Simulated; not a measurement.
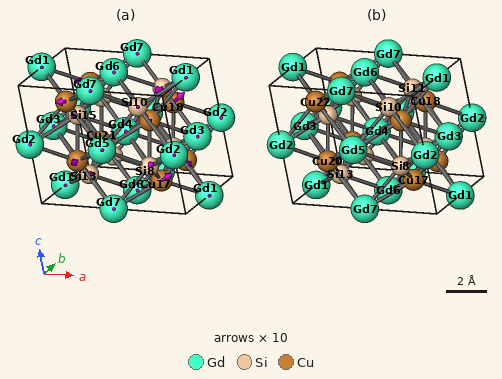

The structure of a defect cell of composition Gd₇Cu₈Si₈ before (left) and after (right) a relaxation, at one scale. The purple arrows give the displacements, magnified 10 times.

A ball-and-stick model of the cell of the calculation, seen slightly off an axis.

Atoms near the defect were shaken at random by about 0.03 Å in each direction, so part of the fall in energy undoes that.

These are results of an electronic-structure code, DFT PBE, scalar-relativistic, plane waves, PAW, not measurements. Settings: plane-wave cutoff 420 eV; k-point mesh 3 × 3 × 3; occupations gaussian; smearing width 0.05 eV; collinear spin; atoms relaxed in a fixed cell; force threshold 0.03 eV/Å; at most 40 steps.

Describe what moved and what it gained.

The largest moves, 0.095 Å, are those of Cu atoms. By element the largest moves are Cu 0.095 Å, Si 0.080 Å, Gd 0.015 Å. The cell doesn't change. Near-neighbour distances that change, for instance: Cu–Gd 3.040 → 3.128 Å, Cu–Gd 3.124 → 3.048 Å, Cu–Si 2.477 → 2.401 Å, Gd–Si 3.146 → 3.072 Å. The energy falls by 0.114 eV per cell of the calculation in 3 geometry steps. The largest force component goes from 0.48 to 0.002 eV/Å.

Limits of the set-up: the periodic images lie only 7.7 Å apart, so the values are limited by the cell's size.

Time and hardware: the PBE relaxation behind this (23 atoms in its input) needed 9.2 min (wall time) on 8 threads of Arm Neoverse V1, with a peak memory of 5 GiB. The command was `dft run input.yaml --threads 8 --pin off --max-ram 14336MiB --backend cpu --events-out ev --progress --plain --runs-dir out`. The host was shared, so the time is rough. The program was a development build.
